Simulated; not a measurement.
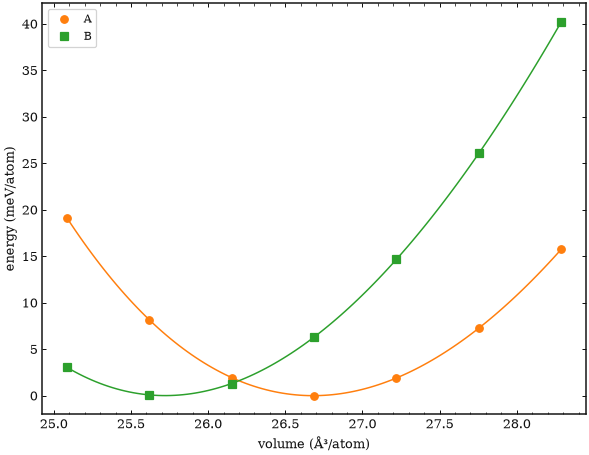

The figure compares two calculations of the energy against volume, each curve from its own zero. The first is for PbS, space group R3m (No. 160).

The cell holds 2 atoms.

Method: all-electron LAPW DFT, no spin polarisation; energies at scaled volumes of the given cell, shape and fractions fixed, counted from the fit's minimum, third-order Birch-Murnaghan fit. Level: r2SCAN.

k mesh 8×8×8; occupations Fermi–Dirac; smearing width 0.05 eV; potentials all electron LAPW, scalar relativistic; program settings basis error eV/atom 0.001.

In the second, the level changes from r2SCAN to PBEsol.

**Which of A and B is the second calculation, and what did the change do?**

B. The equilibrium volume falls from 26.68 to 25.72 Å³/atom (−3.6 %) and the bulk modulus rises from 57.7 to 59.3 GPa (+2.8 %).

For both, limits of the calculation: spin-orbit coupling left out, heavy elements; the atomic fractions, and in a volume scan the shape, are frozen while scaling, which makes layered, chain and framework solids too stiff.

V0 and the bulk modulus come from third-order Birch–Murnaghan fits.

Wall-clock times with 2 atoms in the input: PBEsol equation of state, 1.8 min; r2SCAN equation of state, 2.2 min. They ran on one thread of Intel Xeon Platinum 8488C (Sapphire Rapids). This isn't a like-for-like benchmark. The hosts were shared, so the times are rough. The program was a development build.
